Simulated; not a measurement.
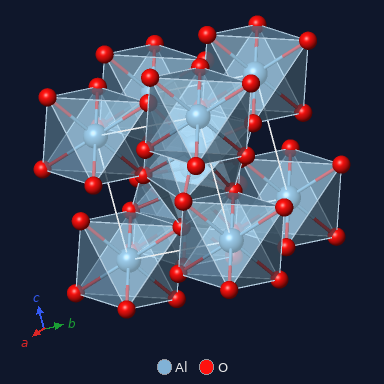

System: Al₂O₃, space group R-3 (No. 148). The picture shows the cell.

The given structure:
```yaml
crystal:
  lattice:
    - [2.38566, 1.37736, 4.43090]
    - [-2.38566, 1.37736, 4.43090]
    - [0.00000, -2.75473, 4.43090]
  atoms:
    - { symbol: Al, position: [0.00000, 0.00000, 0.00000] }
    - { symbol: Al, position: [0.50000, 0.50000, 0.50000] }
    - { symbol: Al, position: [0.69367, 0.69367, 0.69367] }
    - { symbol: Al, position: [0.30633, 0.30633, 0.30633] }
    - { symbol: O, position: [0.39552, 0.10868, 0.72085] }
    - { symbol: O, position: [0.89132, 0.27915, 0.60448] }
    - { symbol: O, position: [0.27915, 0.60448, 0.89132] }
    - { symbol: O, position: [0.72085, 0.39552, 0.10868] }
    - { symbol: O, position: [0.10868, 0.72085, 0.39552] }
    - { symbol: O, position: [0.60448, 0.89132, 0.27915] }
```

Calculation: all atoms of one element of a crystal moved along a line, all else fixed, by plane-wave density functional theory with PAW datasets, free energies less that of the undisturbed cell; scalar-relativistic. Level: LDA, no spin polarisation.

wave cutoff 420 eV; k mesh 6×6×6; occupations Gaussian; smearing width 0.05 eV; k shift (0, 0, 0) (mesh steps); start relaxed; moved element O; direction (0.9352, −0.04732, −0.3509) (Cartesian unit vector).

The points at displacement −0.375, −0.125, 0.25 and 0.5 follow from computed ones by symmetry.

Predict the energy change against displacement. The displacement takes the values −0.5000, −0.3750, −0.2500, −0.1250, 0.0000, 0.0625, 0.1250, 0.1875, 0.2500, 0.3125, 0.3750, 0.4375, 0.5000 Å.

The energy rises on both sides of the starting structure, which is therefore a minimum along this path. The energy change is 10.6 eV/cell at displacement −0.5000 Å and 10.6 eV/cell at 0.5000 Å; the lowest computed point is at displacement 0.0000 Å (0.0 eV/cell), and no other minimum shows. The harmonic force constant k (E = k x²/2 near the start) is 53.2 eV/Å².

| displacement (Å) | energy change (eV/cell) |
| --- | --- |
| −0.5000 | 10.6 |
| −0.3750 | 4.9 |
| −0.2500 | 1.9 |
| −0.1250 | 0.4 |
| 0.0000 | 0.0 |
| 0.0625 | 0.1 |
| 0.1250 | 0.4 |
| 0.1875 | 1.0 |
| 0.2500 | 1.9 |
| 0.3125 | 3.1 |
| 0.3750 | 4.9 |
| 0.4375 | 7.3 |
| 0.5000 | 10.6 |

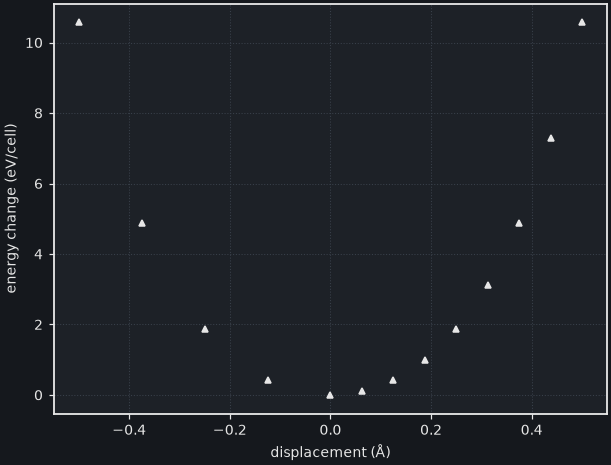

Timing: 9 of the runs behind this (LDA single point; inputs of 10 atoms) took 2.8 to 15 s of wall time each (median 13 s), on 2 threads of AMD EPYC 7R43 (Zen 3) or virtual AMD Turin (Zen 5). Launch command: `dft run input.yaml --threads 2 --pin off --max-ram 5120MiB --backend cpu --events-out ev --progress --plain --runs-dir out`. The hosts were shared, so the times are rough. The program was a development build.
